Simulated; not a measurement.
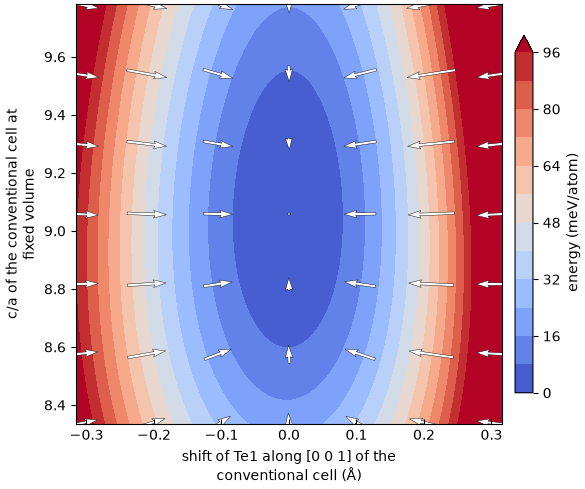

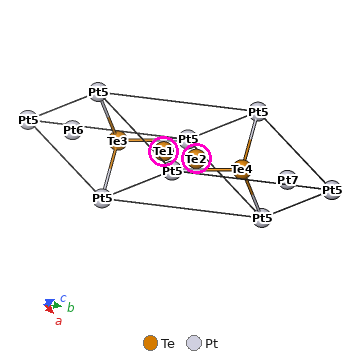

Energy landscape of Te₄Pt₃ (R-3m, No. 166; 7 atoms in the cell). The energy is mapped over a free internal coordinate and the cell. The first coordinate is: shift of Te1 along [0 0 1] of the conventional cell, Cartesian (0 0 1), its symmetry partners moved as symmetry demands (measured in the relaxed cell); the second: c/a of the conventional cell at fixed volume. Nothing is relaxed (all other coordinates fixed). Grid: 7 × 7 points. Points are written as (first, second). Energies: meV/atom, counted from the lowest grid point. Computed with an electronic-structure code, DFT PBE, scalar-relativistic, plane waves, PAW. Settings: cutoff 420 eV, k-mesh 12×12×12, gaussian smearing 0.15 eV, no spin polarisation.

The picture shows filled contours, arrows along the force (downhill), their lengths compressed, one colour for all values above the top of the scale. Between grid points the surface is interpolated. The second picture is the structure at the lowest point

**Where are the wells?**

The lowest grid point is at (0.000 Å, 9.058). No other kind of well shows on this grid. The highest grid point, (0.316 Å, 9.783), lies 171 meV/atom above the lowest. Round the minimum the two coordinates are nearly uncoupled.

The input of one point:

```yaml
crystal:
  lattice:
    - [2.0216807536, 1.1672179273, 12.2085713399]
    - [-2.0216807536, 1.1672179273, 12.2085713399]
    - [0.0, -2.3344358547, 12.2085713399]
  atoms:
    - { symbol: Te, position: [0.4465829869, 0.4465829869, 0.4465829869] }
    - { symbol: Te, position: [0.5534170131, 0.5534170131, 0.5534170131] }
    - { symbol: Te, position: [0.2956084519, 0.2956084519, 0.2956084519] }
    - { symbol: Te, position: [0.7043915481, 0.7043915481, 0.7043915481] }
    - { symbol: Pt, position: [0.0, 0.0, 0.0] }
    - { symbol: Pt, position: [0.146594739, 0.146594739, 0.146594739] }
    - { symbol: Pt, position: [0.853405261, 0.853405261, 0.853405261] }
basis:
  ecutwfc: 420
kpoints:
  mp_grid: { grid: [12, 12, 12] }
hamiltonian:
  xc: pbe
  pseudopotentials: { kind: paw, paw: { folder: soft_1 } }
scf:
  occupations: { method: gaussian, width: 0.15 }
output:
  forces: true
  stress: true
  eigenvalues: true
```

The whole map (49 points run) took 29 min on 4 threads of Arm Neoverse V1, on a shared host.
